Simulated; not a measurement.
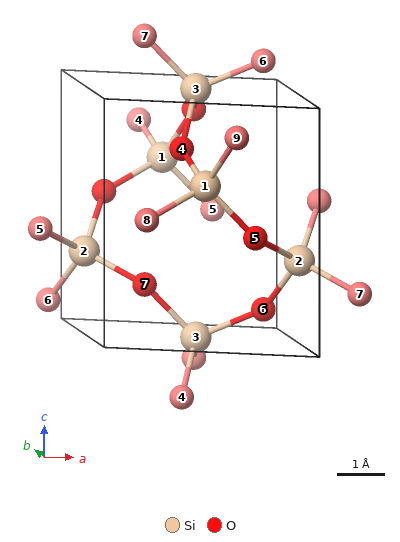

*The structure (ball-and-stick view of the cell of the calculation, seen slightly off an axis; neighbours outside the cell are drawn fainter; atoms are numbered from 1 in the order of the input).*

Near neighbours in the crystal (not all of them lie inside the picture): Si has 4 O at 1.61 to 1.62 Å; O has 2 Si at 1.61 to 1.62 Å.

**Single-point calculation, with input and output: SiO2 (part 1 of 2)**

SiO2 (P3₂21, 9 atoms in the cell), computed with DFT, LC-wPBE, plane waves, PAW, no spin polarisation.

The structure derives from an entry of the Crystallography Open Database. The geometry comes from this level: r2SCAN. Figures and captions count atoms from 1; the log counts them from 0 in places.

## Log
```
Warning: output.stress: scf.convergence.dr2_threshold = 1e-7 eV (the SCF's general default) is looser than the 9e-10 eV advised for a printed stress (1e-10 eV for each atom of the cell: 9). What an SCF threshold leaves in a stress goes as its square root, and in the free energy as the threshold itself, and one threshold admits the most on a small cell: of the crystals measured, under no hybrid functional and no lock of the moments, on runs that ended without the residual-converged pass, on stresses that held no estimate of that error, the worst erred by over 100 MPa in a component at 1e-7 eV an atom and by under 5 at 1e-10. Set scf.convergence.dr2_threshold to 9e-10 eV or tighter. The threshold is an SCF's pass mark: one that does not reach it within its budget of iterations ends unconverged, or closes short of it on a stop that the run arms, and scf.convergence.dr2_threshold's page says what that costs each kind of run
Warning: output.stress: scf.exx.energy_threshold = 1e-6 eV is looser than the 9e-8 eV advised for a stress under a hybrid functional (1e-8 eV for each atom of the cell: 9). Every SCF of the exchange loop can meet its threshold on dr2 while the loop round them stops early: no threshold on dr2 bounds what that leaves in the stress. Set scf.exx.energy_threshold to 9e-8 eV or tighter. The threshold is the loop's pass mark: a loop that does not reach it within its budget of cycles ends unconverged, and scf.exx.energy_threshold's page has the law
scf.n_extra_bands = 6 over 24 filled bands (N_el = 48.0): the run solves 30 bands
Engine: dft, x86_64-unknown-linux-gnu
Pseudopotentials: kind: paw
Pseudopotential: Si, paw, valence charge 4, recommended cutoff 420 eV (normal), Si.paw
Pseudopotential: O, paw, valence charge 6, recommended cutoff 420 eV (normal), O.paw
Functional definition: LC-wPBE
  parameter omega = 0.4/bohr
  exchange = pbe_x_sr(omega) + exact_x_lr(omega)
  correlation = pbe_c
davidson cushion auto → on  (no smearing: the cushion is to keep the highest requested band from converging to the state above it; pin scf.eigensolver.cushion to override)
Crystal: 9 atoms, lattice volume = 113.510 Å³
Basis set: ecut = 420 eV, 2209 PW (Γ), exchange–correlation on 72×72×80 points (8 copies of the dense FFT grid, shifted against one another)
Bands: 30, of which v1, the nominal top of the filled ones, is band 24 counted from 1 (23 counted from 0)
Symmetry: 6 space group operations
Space group: P3221 (ITA 154), of the structure as read, at distance tolerance 4.8e-5 Å
k-points: 24 of 144 (time reversal used)
Non-local potential: Si, projectors of the file, l = 0: 2, l = 1: 2, l = 2: 2
Non-local potential: O, projectors of the file, l = 0: 2, l = 1: 2, l = 2: 1
PAW form: soft (Blöchl's): semilocal exchange-correlation on the pseudo side does not see the compensation charge
PAW frozen core: Si, regenerated for the run's functional, and the local potential with it (the file was generated under x = pbe(κ = 0.804, μ = 0.2195149727645171), c = pbe(β = 0.06672455060314922))
PAW frozen core: O, regenerated for the run's functional, and the local potential with it (the file was generated under x = pbe(κ = 0.804, μ = 0.2195149727645171), c = pbe(β = 0.06672455060314922))
PAW one-centre angular grid: Si, 110 points (default); XC on 64 Gauss nodes
PAW one-centre angular grid: O, 110 points (default); XC on 96 Gauss nodes
Initial density: superposition of atomic densities (neutral atoms: chi_scale 0, normalization atom), corrected by the library's trained network
Initial wavefunctions: pseudopotential atomic-orbital guess
Functional: x = pbe(κ = 0.804, μ = 0.2195149727645171), c = pbe(β = 0.06672455060314922), warm-up for x = pbe(κ = 0.804, μ = 0.2195149727645171) + 1 (exact − pbe) at long range (ω = 0.7558904498503081 Å⁻¹), c = pbe(β = 0.06672455060314922)
SCF iter   1: F=—  HF=-5322.157682 eV  |F-HF|=—  |Δ(HF+E_count)|=         —  Δρ=1.20e-3  dr2=7.62e-4  ethr=1.77e-3  ⟨swp⟩=2.0  Hψ=5501  notcnv=0
preconditioner: auto → none  [insulator: Δε(μ)=5.943 eV  Ē_g=16.325 eV  n_scr=22 (ndim 8)  ℏωp=24.1 eV  f_vac=0.112]
iter 2 solved again at ethr=1.48e-7 eV; its pass at ethr=1.59e-6 eV (dr2=7.12e-5 eV) is discarded
SCF iter   2: F=-5322.159594 eV  HF=-5322.159088 eV  |F-HF|=5.05e-4  |Δ(HF+E_count)|=   1.41e-3  Δρ=5.22e-4  dr2=7.02e-5  ethr=1.48e-7  ⟨swp⟩=2.2  Hψ=4089  notcnv=0
SCF 1 stopped early in 2 iterations: F = -5322.159594 eV  dr2 = 7.02e-5
  greatest PAW one-centre occupation: 0.863 electrons in one spin orbital (limit 2), on the O atom at site 8 (counted from 0), in its partial waves of l = 0
Initial density: handed on by an earlier stage of this run
Initial wavefunctions: those handed on with the density
Functional: x = pbe(κ = 0.804, μ = 0.2195149727645171) + 1 (exact − pbe) at long range (ω = 0.7558904498503081 Å⁻¹), c = pbe(β = 0.06672455060314922)
Exchange kernel: α = 0.0000 at short range, 1.0000 at long range (ω = 0.7559 Å⁻¹), several ranges, Wigner–Seitz truncation, v(0) = 21975.0518 eV·Å³, q-mesh 6×6×4, nearest image of the exchange supercell L = 21.66 Å, pair-density grid 25×25×30, without the augmentation charges, whose exchange is taken in its separable form by FFT convolution over the k-point mesh (sized by the pseudopotential files, none under that of scf.exx.ecutfock_ratio: 2, 30×30×40 at the most), smooth part of the exact exchange by density-matrix convolution
Frozen-core exchange: fock
SCF iter   1: F=—  HF=-5332.531012 eV  |F-HF|=—  |Δ(HF+E_count)|=         —  Δρ=4.50e-3  dr2=2.63e-2  ethr=1.46e-6  ⟨swp⟩=9.1  Hψ=4303  notcnv=0
preconditioner: auto → none  [insulator: Δε(μ)=13.419 eV  Ē_g=24.897 eV  n_scr=22 (ndim 8)  ℏωp=24.1 eV  f_vac=0.111]
SCF iter   2: F=—  HF=-5332.521653 eV  |F-HF|=—  |Δ(HF+E_count)|=   9.36e-3  Δρ=2.14e-3  dr2=1.66e-2  ethr=1.46e-6  ⟨swp⟩=5.0  Hψ=3075  notcnv=0
SCF iter   3: F=—  HF=-5332.593360 eV  |F-HF|=—  |Δ(HF+E_count)|=   7.17e-2  Δρ=1.71e-3  dr2=4.05e-3  ethr=1.46e-6  ⟨swp⟩=5.0  Hψ=3119  notcnv=0
SCF iter   4: F=—  HF=-5332.592503 eV  |F-HF|=—  |Δ(HF+E_count)|=   8.56e-4  Δρ=5.22e-4  dr2=1.26e-3  ethr=1.46e-6  ⟨swp⟩=4.0  Hψ=2420  notcnv=0
SCF iter   5: F=—  HF=-5332.597627 eV  |F-HF|=—  |Δ(HF+E_count)|=   5.12e-3  Δρ=4.59e-4  dr2=3.45e-4  ethr=2.49e-7  ⟨swp⟩=4.6  Hψ=2795  notcnv=0
SCF iter   6: F=—  HF=-5332.597979 eV  |F-HF|=—  |Δ(HF+E_count)|=   3.53e-4  Δρ=1.93e-4  dr2=4.71e-5  ethr=2.49e-7  ⟨swp⟩=3.9  Hψ=2336  notcnv=0
SCF iter   7: F=-5332.597968 eV  HF=-5332.597969 eV  |F-HF|=4.15e-7  |Δ(HF+E_count)|=   1.08e-5  Δρ=2.99e-5  dr2=8.53e-6  ethr=8.14e-8  ⟨swp⟩=3.0  Hψ=2052  notcnv=0
SCF 2 stopped early in 7 iterations: F = -5332.597968 eV  dr2 = 8.53e-6
  Residual-converged pass: ⟨swp⟩=4.0  Hψ=2238  notcnv=0  max |occ|·‖R‖ = 6.6e-6 eV (tolerance 6.7e-6 eV)  dr2=8.58e-6  dr2_onsite=4.65e-8  max |Δocc| = 0.0e0
  greatest PAW one-centre occupation: 0.854 electrons in one spin orbital (limit 2), on the O atom at site 8 (counted from 0), in its partial waves of l = 0
hybrid outer 1: dexx = +1.009e-1 eV, tail = 9.57e-5 eV
Exchange kernel: α = 0.0000 at short range, 1.0000 at long range (ω = 0.7559 Å⁻¹), several ranges, Wigner–Seitz truncation, v(0) = 21975.0518 eV·Å³, q-mesh 6×6×4, nearest image of the exchange supercell L = 21.66 Å, pair-density grid 25×25×30, without the augmentation charges, whose exchange is taken in its separable form by FFT convolution over the k-point mesh (sized by the pseudopotential files, none under that of scf.exx.ecutfock_ratio: 2, 30×30×40 at the most), smooth part of the exact exchange by density-matrix convolution
Frozen-core exchange: fock
SCF iter   1: F=—  HF=-5332.597655 eV  |F-HF|=—  |Δ(HF+E_count)|=         —  Δρ=3.97e-5  dr2=1.40e-6  ethr=9.97e-7  ⟨swp⟩=3.9  Hψ=1865  notcnv=0
preconditioner: auto → none  [insulator: Δε(μ)=13.563 eV  Ē_g=24.899 eV  n_scr=22 (ndim 8)  ℏωp=24.1 eV  f_vac=0.115]
SCF iter   2: F=—  HF=-5332.597661 eV  |F-HF|=—  |Δ(HF+E_count)|=   5.65e-6  Δρ=3.14e-5  dr2=4.20e-7  ethr=1.21e-9  ⟨swp⟩=6.3  Hψ=3138  notcnv=0  defer=69
SCF iter   3: F=—  HF=-5332.597661 eV  |F-HF|=—  |Δ(HF+E_count)|=   9.67e-8  Δρ=1.48e-5  dr2=1.47e-7  ethr=6.25e-10  ⟨swp⟩=3.3  Hψ=1746  notcnv=0  defer=43
SCF iter   4: F=—  HF=-5332.597661 eV  |F-HF|=—  |Δ(HF+E_count)|=   4.16e-7  Δρ=3.87e-6  dr2=1.82e-8  ethr=1.36e-10  ⟨swp⟩=4.8  Hψ=2515  notcnv=0  defer=56
SCF iter   5: F=—  HF=-5332.597661 eV  |F-HF|=—  |Δ(HF+E_count)|=   3.48e-8  Δρ=1.58e-6  dr2=2.43e-9  ethr=1.71e-11  ⟨swp⟩=5.5  Hψ=2390  notcnv=0  defer=4
SCF iter   6: F=-5332.597661 eV  HF=-5332.597661 eV  |F-HF|=1.09e-11  |Δ(HF+E_count)|=   3.87e-9  Δρ=5.80e-7  dr2=2.40e-10  ethr=2.68e-12  ⟨swp⟩=5.0  Hψ=2454  notcnv=0  defer=15
SCF 3 converged in 6 iterations: F = -5332.597661 eV  dr2 = 2.40e-10
  Residual-converged pass: ⟨swp⟩=2.1  Hψ=1422  notcnv=0  max |occ|·‖R‖ = 8.5e-7 eV (tolerance 9.4e-7 eV)  dr2=2.40e-10  dr2_onsite=1.32e-11  max |Δocc| = 0.0e0
  greatest PAW one-centre occupation: 0.854 electrons in one spin orbital (limit 2), on the O atom at site 5 (counted from 0), in its partial waves of l = 0
hybrid outer 2: dexx = +6.797e-6 eV, tail = 8.93e-8 eV, Δε = 3.00e-3 eV (about 9.96e-5 eV left of the loop's levels), ΔF = 2.86e-3 eV/Å (tail 8.16e-4)
Exchange kernel: α = 0.0000 at short range, 1.0000 at long range (ω = 0.7559 Å⁻¹), several ranges, Wigner–Seitz truncation, v(0) = 21975.0518 eV·Å³, q-mesh 6×6×4, nearest image of the exchange supercell L = 21.66 Å, pair-density grid 25×25×30, without the augmentation charges, whose exchange is taken in its separable form by FFT convolution over the k-point mesh (sized by the pseudopotential files, none under that of scf.exx.ecutfock_ratio: 2, 30×30×40 at the most), smooth part of the exact exchange by density-matrix convolution
Frozen-core exchange: fock
SCF iter   1: F=—  HF=-5332.597662 eV  |F-HF|=—  |Δ(HF+E_count)|=         —  Δρ=1.50e-6  dr2=1.22e-9  ethr=9.30e-10  ⟨swp⟩=4.3  Hψ=1879  notcnv=0
preconditioner: auto → none  [insulator: Δε(μ)=13.565 eV  Ē_g=24.900 eV  n_scr=22 (ndim 8)  ℏωp=24.1 eV  f_vac=0.115]
SCF iter   2: F=-5332.597662 eV  HF=-5332.597662 eV  |F-HF|=1.00e-11  |Δ(HF+E_count)|=   2.79e-9  Δρ=8.97e-7  dr2=2.72e-10  ethr=1.81e-12  ⟨swp⟩=6.0  Hψ=2918  notcnv=0  defer=2
SCF 4 converged in 2 iterations: F = -5332.597662 eV  dr2 = 2.72e-10
  Residual-converged pass: ⟨swp⟩=2.0  Hψ=1139  notcnv=0  max |occ|·‖R‖ = 9.5e-7 eV (tolerance 1.4e-6 eV)  dr2=2.73e-10  dr2_onsite=9.79e-11  max |Δocc| = 0.0e0
  greatest PAW one-centre occupation: 0.854 electrons in one spin orbital (limit 2), on the O atom at site 7 (counted from 0), in its partial waves of l = 0
```

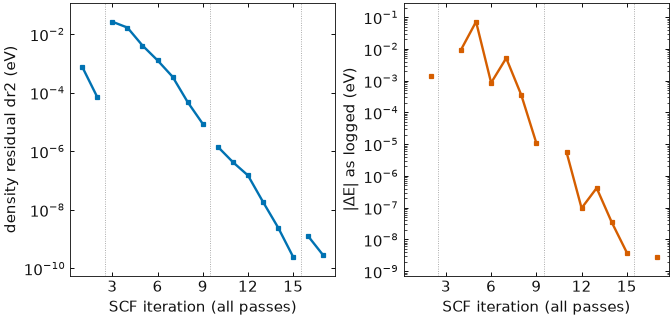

*Convergence of the self-consistent field: density residual dr2 and size of the energy change against the SCF iteration. The run starts with a semilocal functional; after that each stretch between dotted lines is one SCF of the hybrid functional between two exact rebuilds of the exchange operator by the outer loop. Early passes are stopped at a loose threshold.*

The passes take 2, 7, 6 and 2 iterations.

```
hybrid outer 3: dexx = +4.183e-9 eV, tail = 8.95e-10 eV, Δε = 5.44e-5 eV (about 6.01e-6 eV left of the loop's levels), ΔF = 6.97e-5 eV/Å (tail 4.46e-5)
hybrid SCF converged: 3 outer / 15 inner (+2 warm-up), last move |dexx| = 4.18e-9 eV, tail = 8.95e-10 eV
Stability not checked: this state was not tested for a lower state beside it, because the functional holds exact exchange (a hybrid, or Hartree-Fock), whose exchange loop this test does not read (fock_operator; see scf.lower_state_search)
Free energy (F): -5332.597662 eV
Frozen-core exchange: fock
Harris-Foulkes:  -5332.597662 eV  (|F-HF|=1.00e-11)
Internal energy: -5332.597662 eV  (E = F + TS)
E sigma→0 (E₀):  -5332.597662 eV
Fermi energy:    -2.050486 eV
--- Per-component energies (eV) ---
  E_band       = -455.724167
  E_kinetic    = 1210.380637
  E_local      = -2953.828032  (includes V_loc(G=0)·N_el)
  E_nonlocal   = 359.893467
  E_hartree    = 1061.819050
  E_xc         = -371.942199
  E_vxc        = -483.486211  (∫ρ·V_xc dr)
  E_exx        = -257.977130  (= α·E_x^exact, valence–valence)
  E_paw        = -2487.867516  (= ΣΔE_a)
  E_vpaw       = -196.383320  (= ΣTr[D̂ρ^β])
  E_aug_tail   = 0.015883  (compensation charges beyond the density's cutoff)
  E_ewald      = -1893.095266
  E_core_change = 0.003443  (= ΣΔE_core)
  E_smearing   = -0.000000  (= −TS)
  E_closure    = 0.000000  (closes the sum)
  Σ components = -5332.597662   (vs F -5332.597662, Δ=0.00e0)
--- Forces (eV/Å), atoms counted from 1 ---
  atom   1  Si    -0.00350627     0.00000000     0.00000000
  atom   2  Si     0.00175314    -0.00303652     0.00000000
  atom   3  Si     0.00175314     0.00303652     0.00000000
  atom   4  O      0.07635888     0.01706242     0.04817911
  atom   5  O     -0.05295593     0.05759752     0.04817911
  atom   6  O     -0.02340295    -0.07465994     0.04817911
  atom   7  O     -0.02340295     0.07465994    -0.04817911
  atom   8  O      0.07635888    -0.01706242    -0.04817911
  atom   9  O     -0.05295593    -0.05759752    -0.04817911
  max |Σ_I F_I| component: 2.78e-17 eV/Å
--- Stress (GPa, compression-positive) ---
       -0.153322       0.000000      -0.000000
       -0.000000      -0.153322      -0.000000
        0.000000       0.000000      -0.164637
  P = ⅓ Tr σ = -0.1571 GPa (-1.571 kbar)
--- Band table (eV; the first three rows and the last of 24) ---
```

Run time: the LC-wPBE single point behind this (9 atoms in its input) took 59 s of wall time on 4 threads of Intel Xeon Platinum 8488C (Sapphire Rapids), with a peak memory of 3.1 GiB. Launch command: `dft run input.yaml --threads 4 --pin off --max-ram 7372MiB --backend cpu --events-out ev --progress --plain --runs-dir out`. The host was shared, so the time is rough. The program was a development build.
